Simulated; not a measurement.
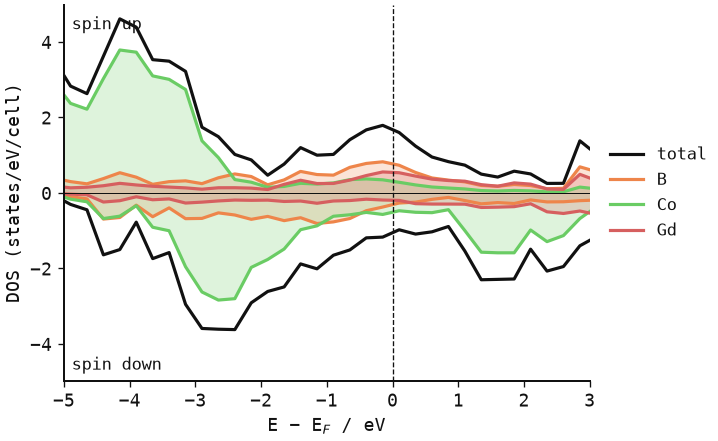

Describe the figure.

Density of states of GdCo2B2, space group I4/mmm, 5 atoms in the cell, a database entry, rescaled. DFT with PBE, PAW plane waves, Ueff = 4.41 eV on Co d; Ueff = 5.27 eV on Gd f, spin-polarised, 7×7×7 k mesh, 420 eV cutoff. Energies are counted from the Fermi level. The partial curves are projected on Löwdin-orthogonalised atomic shells. Spin-down states are drawn negative.

It is a metal. The density of states at the Fermi level is about 2.8 per eV and cell (mean within 0.25 eV), or 0.55 per atom. By projected weight, the states within 0.3 eV of the Fermi level are B (40 %), Co (30 %) and Gd (30 %). At the Fermi level spin up gives about 1.7 and spin down about 1.1 states per eV, a polarisation (up − down)/(up + down) of about 0.2. The two spin channels differ: the cell has a net moment of 10.3 μB, with spin up in the majority.

This magnetic state lies 17 meV an atom above the lowest one found. The atoms aren't at rest in this cell (largest force 0.4 eV/Å), so the relaxed material can differ. Spin-orbit coupling is left out, which matters for Gd.

Timing: the run behind this (5 atoms in its input) took 8.7 min of wall time on one thread (processor not recorded). Launch command: `dft run input.yaml --threads 1 --pin off --max-ram 2560MiB --backend cpu --events-out ev --progress --plain --runs-dir out`. The program was a development build.
